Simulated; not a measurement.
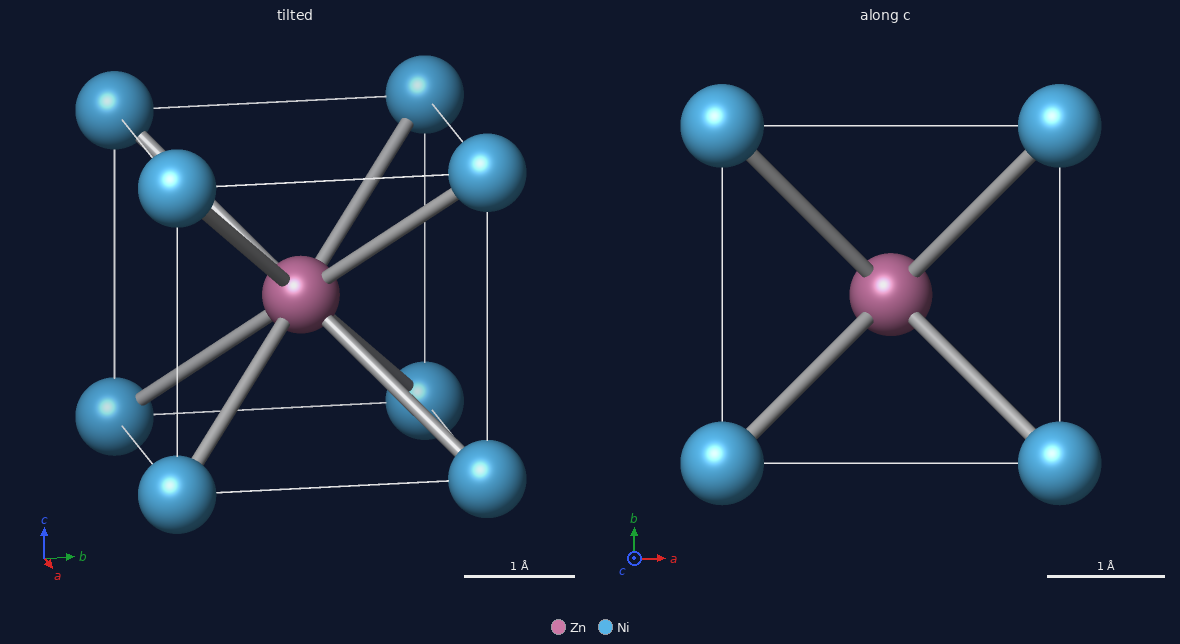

Ball-and-stick representation of a periodic structure, projected slightly off an axis and along the c axis. The conventional unit cell is drawn as a box. Cell: a = 2.89 Å, b = 2.89 Å, c = 2.89 Å, α = 90.00°, β = 90.00°, γ = 90.00°.

Provenance: a structure as deposited in the Crystallography Open Database. Earlier steps of the study may have refined or changed the cell and positions. It went into a calculation with the program.

### Characterise what is shown.

The structure is one of ZnNi. Space group: Pm-3m (No. 221). Lattice: primitive cubic. The structure is of the kind named caesium chloride (CsCl, B2) type. One cell contains 1 Zn, 1 Ni, 2 atoms in all. About every Zn there are eight Ni in a cubic arrangement at about 2.5 Å. About every Ni there are eight Zn in a cubic arrangement at about 2.5 Å. The bonds build a three-dimensional framework.

Setup: DFT PBEsol, scalar-relativistic, plane waves, PAW; E_cut = 420 eV, Brillouin-zone sampling on a 14×14×14 mesh, Gaussian smearing of 0.1 eV, no spin polarisation (a spin-restricted run, not always the ground state).

### What is the electronic character?

No gap: in this calculation bands cross the Fermi level.

### What net charge does each kind of atom have (Bader)?

Zn +0.21 e; Ni -0.21 e.

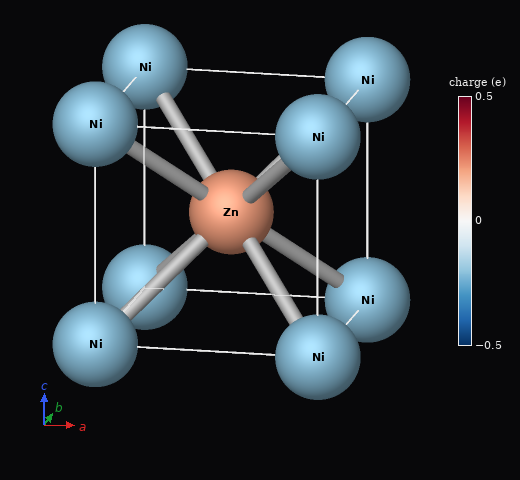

The atoms coloured by those charges. The run's cell of 2 atoms is drawn.

### Has the structure come to rest?

No. All forces vanish to within 0.01 eV/Å. The pressure is -7.8 GPa, so the cell would contract.

Cost: the PBEsol single point behind this (2 atoms in its input) needed 26 s on one thread of Arm Neoverse V1, with a peak memory of 0.35 GiB. The command was `dft run input.yaml --threads 1 --pin off --max-ram 2560MiB --backend cpu --events-out ev --progress --plain --runs-dir out`. The host was shared, and the program was a development build.
